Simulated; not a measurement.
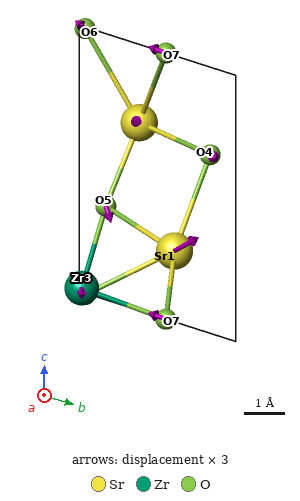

A relaxation of a crystal of Sr2ZrO4 (built on the database structure type). The starting structure is drawn; purple arrows show the displacements (the part carried along by the change of the cell is left out), 3 times their true length.

Style: ball-and-stick. Shown: the cell of the calculation, reduced to other axes, along the a axis. Lengths and directions refer to the drawn axes.

Case: shaken.

Computed with DFT, PBEsol, plane waves, PAW.

Input
```yaml
crystal:
  lattice:
    - [-2.0750684656, 2.0569811587, 6.4185572835]
    - [2.0951214844, -2.0421737991, 6.4202599155]
    - [2.0631491679, 2.0302545013, -6.4137511223]
  atoms:
    - { symbol: Sr, position: [0.3626734645, 0.3909340909, 0.0201838763] }
    - { symbol: Sr, position: [0.7101820005, 0.6165435344, 0.0324714338] }
    - { symbol: Zr, position: [-0.0071171868, -0.0157291072, -0.007752663] }
    - { symbol: O, position: [0.1671949892, 0.1627735667, 0.0006239709] }
    - { symbol: O, position: [0.797410051, 0.8299200909, -0.0206874802] }
    - { symbol: O, position: [0.4931905291, -0.0371746733, 0.4503024201] }
    - { symbol: O, position: [-0.0060467313, 0.4458707386, 0.4394106759] }
kpoints:
  mp_grid: { grid: [6, 6, 6] }
hamiltonian:
  xc: pbesol
scf:
  occupations: { method: fermi_dirac, width: 0.05 }
relax:
  f_tol: 0.01
  cell: {}
  max_steps: 120
output:
  write_density: true
  write_potential: true
  elf: true
  volumetric_format: npy
```

Launched with:
```bash
dft run input.yaml --threads 4 --pin off --max-ram 4608MiB --backend cpu --events-out ev --progress --plain --runs-dir out
```

> Which element moves most?

Strontium: up to 0.28 Å, against 0.19 Å for oxygen.

> What happened in the run?

Sr1 moves most relative to the cell: 0.28 Å along [−1 2 1]. Largest moves by element: Sr 0.28 Å, O 0.19 Å, Zr 0.10 Å. The drawn cell changes as follows: a 4.087 → 4.127 Å (+1.0 %), b 4.158 → 4.109 Å (−1.2 %), c 7.037 → 6.933 Å (−1.5 %), α 106.9° → 107.2°, β 106.7° → 107.3°, γ 90.3° → 90.0°; the volume changes by −2.2 %. Some distances before and after: Sr1–Zr3 3.246 → 3.501 Å, Sr1–O6 2.522 → 2.766 Å, Sr2–Zr3 3.742 → 3.501 Å, Sr1–O5 2.967 → 2.733 Å. Among the angles between lasting bonds that change: Zr3–O6–Zr3 169.5° → 180.0°, O6–Zr3–O6 169.5° → 180.0°, Sr1–O5–Sr2 109.6° → 99.4°. The space group (tolerance 0.01 Å) goes from P1 (No. 1) to Imm2 (No. 44). After 6 accepted moves (8 points after the start) the energy has fallen by 128 meV per atom. Largest force component: 3.2 eV/Å at the start, 0.0016 eV/Å at the end. Pressure: −1.13 GPa at the start and −0.01 GPa at the end. The SCF was repeated twice at an unchanged geometry on a basis and grid sized afresh for the cell, which shifted the energy by 0.7 meV per atom at most. The run took 2.5 min on 4 threads of Arm Neoverse V1, with other jobs on the host, peak memory 0.66 GiB.
